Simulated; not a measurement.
Run report: Se, single-point calculation

Se (R-3, 6 atoms in the cell), computed with DFT, PBE, plane waves, PAW, no spin polarisation.

The structure derives from a Materials Project entry. The geometry comes from this level: r2scan-rvv10 (a point of a series of volumes). It belongs to a series of runs on one base structure; here: volume +8%. Figures and captions count atoms from 1; the log counts them from 0 in places.

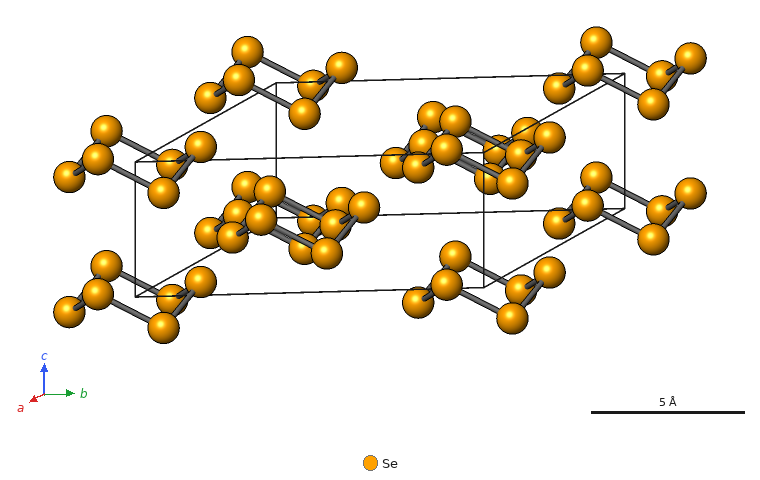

Figure 1. The structure as given in the input (ball-and-stick view of the cell 3 times as large as that of the calculation, set on its symmetry axes, seen slightly off an axis). An atom can appear more than once, as a periodic image. Near neighbours in the periodic cell (some may lie outside the picture): Se has 2 Se at 2.43 Å.

## Results in brief

- outcome: converged
- space group (tolerance 0.01 Å): R-3 (148)
- electrons treated: 96
- free energy: −32812.5763 eV
- Fermi energy: 6.256 eV
- gap on the k-point mesh: 1.35 eV
- pressure: −1.21 GPa
- largest force (length of the vector): 0.462 eV/Å
- hardware: 2 threads of Arm Neoverse V2, 24 GiB of memory available, shared host
- wall time: 0.79 s (CPU time 1.4 s)
- peak memory: 0.32 GiB

## Remarks

Warnings of the run: the cutoff is below the recommended one. The mesh needn't hold the band edges, so the true gap of this method can differ. The k-point mesh may be coarse for a cell of this size, so the results may not be converged.

## The input
```yaml
crystal:
  lattice:
    - [5.7709122483, 3.33183774, 1.5272153753]
    - [-5.7709122483, 3.33183774, 1.5272153753]
    - [0.0, -6.6636754801, 1.5272153752]
  atoms:
    - { symbol: Se, position: [0.8392979912, 0.7150361892, 0.0841378016] }
    - { symbol: Se, position: [0.7150361892, 0.0841378016, 0.8392979912] }
    - { symbol: Se, position: [0.0841378016, 0.8392979912, 0.7150361892] }
    - { symbol: Se, position: [0.1607020088, 0.2849638108, 0.9158621984] }
    - { symbol: Se, position: [0.2849638108, 0.9158621984, 0.1607020088] }
    - { symbol: Se, position: [0.9158621984, 0.1607020088, 0.2849638108] }
kpoints:
  mp_grid: { grid: [2, 2, 2] }
hamiltonian:
  xc: pbe
scf:
  occupations: { method: fermi_dirac, width: 0.02 }
  n_extra_bands: 5
output:
  forces: true
  stress: true
  eigenvalues: true
basis:
  ecutwfc: 260
```

Launched with:
```bash
dft run input.yaml --threads 2 --pin off --max-ram 3686MiB --backend cpu --events-out ev --progress --plain --runs-dir out
```

## Log
```
Warning: basis.ecutwfc = 260 eV is below the records' recommended 420 eV, and the density's cutoff is lower with it unless basis.ecutrho_ratio is high enough to keep the records' density cutoff: compare with a run at a higher cutoff
scf.n_extra_bands = 5 over 48 filled bands (N_el = 96.0): the run solves 53 bands
Engine: dft, aarch64-unknown-linux-gnu
Pseudopotentials: kind: paw
Pseudopotential: Se, paw, valence charge 16, recommended cutoff 420 eV (normal), Se.paw
Functional definition: PBE
  parameter kappa = 0.804
  parameter beta = 0.06672455060314922
  exchange = pbe_x(kappa = kappa, mu = beta*pi^2/3)
  correlation = pbe_c(beta = beta)
Crystal: 6 atoms, lattice volume = 176.189 Å³
Basis set: ecut = 260 eV, 1673 PW (Γ), exchange–correlation on 72×72×72 points (8 copies of the dense FFT grid, shifted against one another)
Bands: 53, of which v1, the nominal top of the filled ones, is band 48 counted from 1 (47 counted from 0)
Symmetry: 6 space group operations
Space group: R-3 (ITA 148), of the structure as read, at distance tolerance 5.6e-5 Å
k-points: 4 of 8
Non-local potential: Se, projectors of the file, l = 0: 2, l = 1: 2, l = 2: 3, l = 3: 1
PAW form: soft (Blöchl's): semilocal exchange-correlation on the pseudo side does not see the compensation charge
PAW one-centre angular grid: Se, 590 points (default); XC on 64 Gauss nodes
Initial density: superposition of atomic densities (neutral atoms: chi_scale 0, normalization atom), corrected by the library's trained network
Initial wavefunctions: pseudopotential atomic-orbital guess
Functional: x = pbe(κ = 0.804, μ = 0.2195149727645171), c = pbe(β = 0.06672455060314922)
SCF iter   1: F=—  HF=-32812.723022 eV  |F-HF|=—  |Δ(HF+E_count)|=         —  Δρ=2.62e-3  dr2=6.80e-3  ethr=1.77e-3  ⟨swp⟩=6.5  Hψ=729  notcnv=0
preconditioner: auto → Resta (q_TF=auto, 2.466 Å⁻¹)  ε∞=5.3  [insulator: Δε(μ)=1.362 eV  Ē_g=8.114 eV  σ=0.020 eV  W_gap=1.00  n_scr=42 (ndim 8)  ℏωp=16.8 eV  f_vac=0.122  D(μ)=0.00/eV (n_scr^D=0)  ε∞_Penn≈5.3]
SCF iter   2: F=—  HF=-32812.584059 eV  |F-HF|=—  |Δ(HF+E_count)|=   1.39e-1  Δρ=2.25e-3  dr2=7.35e-3  ethr=7.09e-6  ⟨swp⟩=2.0  Hψ=464  notcnv=0  defer=4
SCF iter   3: F=—  HF=-32812.577186 eV  |F-HF|=—  |Δ(HF+E_count)|=   6.87e-3  Δρ=1.14e-3  dr2=2.00e-3  ethr=7.09e-6  ⟨swp⟩=2.0  Hψ=416  notcnv=0  defer=4
SCF iter   4: F=—  HF=-32812.576377 eV  |F-HF|=—  |Δ(HF+E_count)|=   8.09e-4  Δρ=1.68e-4  dr2=3.77e-5  ethr=2.08e-6  ⟨swp⟩=2.0  Hψ=277  notcnv=0  defer=4
SCF iter   5: F=—  HF=-32812.576332 eV  |F-HF|=—  |Δ(HF+E_count)|=   4.53e-5  Δρ=2.30e-5  dr2=2.04e-6  ethr=3.93e-8  ⟨swp⟩=2.0  Hψ=400  notcnv=0  defer=4
SCF iter   6: F=—  HF=-32812.576334 eV  |F-HF|=—  |Δ(HF+E_count)|=   2.00e-6  Δρ=8.82e-6  dr2=4.17e-7  ethr=2.12e-9  ⟨swp⟩=2.0  Hψ=270  notcnv=0  defer=4
SCF iter   7: F=-32812.576335 eV  HF=-32812.576335 eV  |F-HF|=1.85e-8  |Δ(HF+E_count)|=   5.66e-7  Δρ=1.71e-6  dr2=7.77e-9  ethr=1.04e-10  ⟨swp⟩=7.8  Hψ=666  notcnv=0
SCF 1 converged in 7 iterations: F = -32812.576335 eV  dr2 = 7.77e-9
  greatest PAW one-centre occupation: 0.999 electrons in one spin orbital (limit 2), on the Se atom at site 1 (counted from 0), in its partial waves of l = 2
```

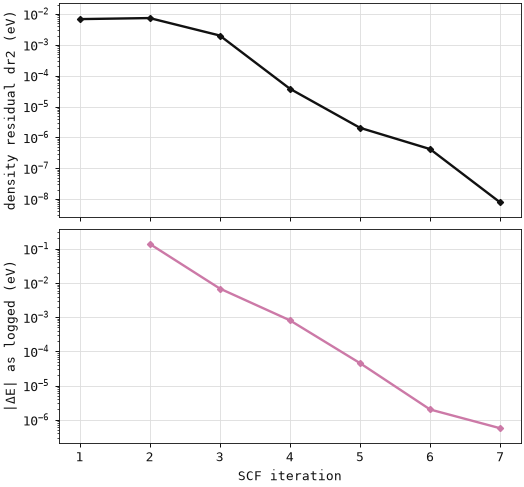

Figure 2. Convergence of the self-consistent field: density residual dr2 and size of the energy change against the SCF iteration. The residual falls almost steadily, with no more than small rises.

```
SCF converged after 7 iterations
Free energy (F): -32812.576335 eV
Harris-Foulkes:  -32812.576335 eV  (|F-HF|=1.85e-8)
Internal energy: -32812.576335 eV  (E = F + TS)
E sigma→0 (E₀):  -32812.576335 eV
Fermi energy:    6.255501 eV
--- Per-component energies (eV) ---
  E_band       = -2576.350900
  E_kinetic    = 699.510070
  E_local      = -16011.011881  (includes V_loc(G=0)·N_el)
  E_nonlocal   = -3520.876430
  E_hartree    = 7815.060135
  E_xc         = -619.515081
  E_vxc        = -580.972346  (∫ρ·V_xc dr)
  E_paw        = -11516.250743  (= ΣΔE_a)
  E_vpaw       = 1206.922596  (= ΣTr[D̂ρ^β])
  E_aug_tail   = -0.046870  (compensation charges beyond the density's cutoff)
  E_ewald      = -9659.445534
  E_smearing   = -0.000000  (= −TS)
  E_closure    = 0.000000  (closes the sum)
  Σ components = -32812.576335   (vs F -32812.576335, Δ=0.00e0)
--- Forces (eV/Å), atoms counted from 1 ---
  atom   1  Se    -0.12765160     0.30621034     0.32157807
  atom   2  Se     0.32901174    -0.04255564     0.32157807
  atom   3  Se    -0.20136013    -0.26365470     0.32157807
  atom   4  Se     0.12765160    -0.30621034    -0.32157807
  atom   5  Se    -0.32901174     0.04255564    -0.32157807
  atom   6  Se     0.20136013     0.26365470    -0.32157807
  max |Σ_I F_I| component: 5.55e-17 eV/Å
--- Stress (GPa, compression-positive) ---
       -2.103474      -0.000000       0.000000
        0.000000      -2.103474      -0.000000
        0.000000      -0.000000       0.578253
  P = ⅓ Tr σ = -1.2096 GPa (-12.096 kbar)
--- Band table (eV) ---
  k-point 0: bands = ["-42.9724", "-42.9559", "-42.9559", "-42.9425", "-42.9425", "-42.9406", "-42.9313", "-42.9313", "-42.9253", "-42.9185", "-42.9185", "-42.9053", "-42.7318", "-42.7308", "-42.7286", "-42.7286", "-42.7265", "-42.7265", "-42.6817", "-42.6757", "-42.6757", "-42.6742", "-42.6742", "-42.6680", "-42.6358", "-42.6321", "-42.6321", "-42.6201", "-42.6201", "-42.6128", "-9.5319", "-7.9577", "-7.9577", "-6.0061", "-6.0061", "-4.6876", "0.5299", "1.1699", "1.5058", "1.5058", "3.0369", "3.0369", "3.7906", "4.5767", "4.9459", "4.9459", "5.0754", "5.0754", "7.2393", "7.2393", "7.8549", "8.2814", "8.2814"]
  k-point 1: bands = ["-42.9753", "-42.9547", "-42.9532", "-42.9424", "-42.9396", "-42.9380", "-42.9285", "-42.9272", "-42.9270", "-42.9182", "-42.9178", "-42.9017", "-42.7299", "-42.7282", "-42.7243", "-42.7237", "-42.7222", "-42.7202", "-42.6868", "-42.6844", "-42.6808", "-42.6795", "-42.6793", "-42.6749", "-42.6328", "-42.6322", "-42.6284", "-42.6198", "-42.6158", "-42.6157", "-9.2129", "-8.2138", "-7.9977", "-6.0774", "-5.6752", "-4.7758", "0.5247", "0.9188", "1.4583", "1.6648", "1.9409", "2.6575", "2.8807", "4.3561", "4.4685", "4.8193", "5.3360", "5.3988", "7.1823", "7.3234", "8.0218", "8.3207", "8.4852"]
  k-point 2: bands = ["-42.9760", "-42.9624", "-42.9540", "-42.9416", "-42.9409", "-42.9385", "-42.9298", "-42.9277", "-42.9272", "-42.9204", "-42.9180", "-42.9016", "-42.7283", "-42.7277", "-42.7265", "-42.7252", "-42.7242", "-42.7232", "-42.6811", "-42.6803", "-42.6750", "-42.6738", "-42.6723", "-42.6701", "-42.6353", "-42.6316", "-42.6259", "-42.6188", "-42.6179", "-42.6138", "-9.1858", "-8.5102", "-8.0847", "-6.1733", "-5.6552", "-4.3594", "0.6836", "1.6438", "1.6942", "1.8579", "2.1139", "2.8727", "3.5957", "4.3106", "4.3809", "4.5726", "4.8571", "5.3408", "6.9393", "7.2106", "7.7331", "8.3576", "8.7496"]
  k-point 3: bands = ["-42.9806", "-42.9585", "-42.9585", "-42.9440", "-42.9438", "-42.9438", "-42.9325", "-42.9325", "-42.9318", "-42.9176", "-42.9176", "-42.9067", "-42.7323", "-42.7301", "-42.7301", "-42.7278", "-42.7278", "-42.7236", "-42.6854", "-42.6854", "-42.6852", "-42.6852", "-42.6818", "-42.6805", "-42.6406", "-42.6315", "-42.6315", "-42.6203", "-42.6203", "-42.6183", "-9.0394", "-8.2134", "-8.2134", "-6.1127", "-6.1127", "-4.0960", "0.7148", "1.1612", "1.1612", "2.0251", "2.2738", "2.2738", "2.7373", "4.3024", "4.3024", "4.4029", "4.4029", "5.5941", "7.0041", "7.0041", "7.4068", "8.9687", "9.4600"]
```

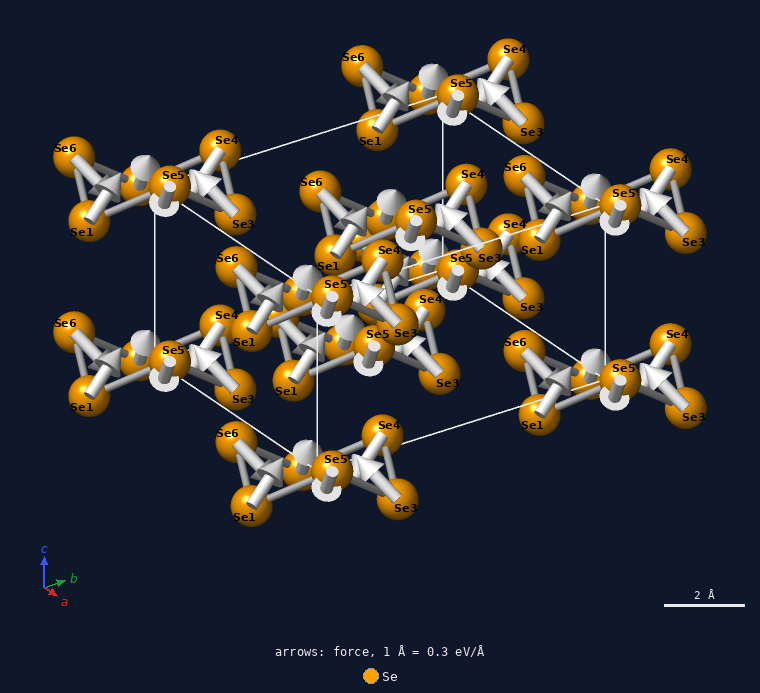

Figure 3. Forces on the atoms as white arrows (ball-and-stick view of the cell 3 times as large as that of the calculation, set on its symmetry axes, seen slightly off an axis; atoms are numbered from 1 in the order of the input). The largest act on all 6 Se atoms (0.46 eV/Å). 
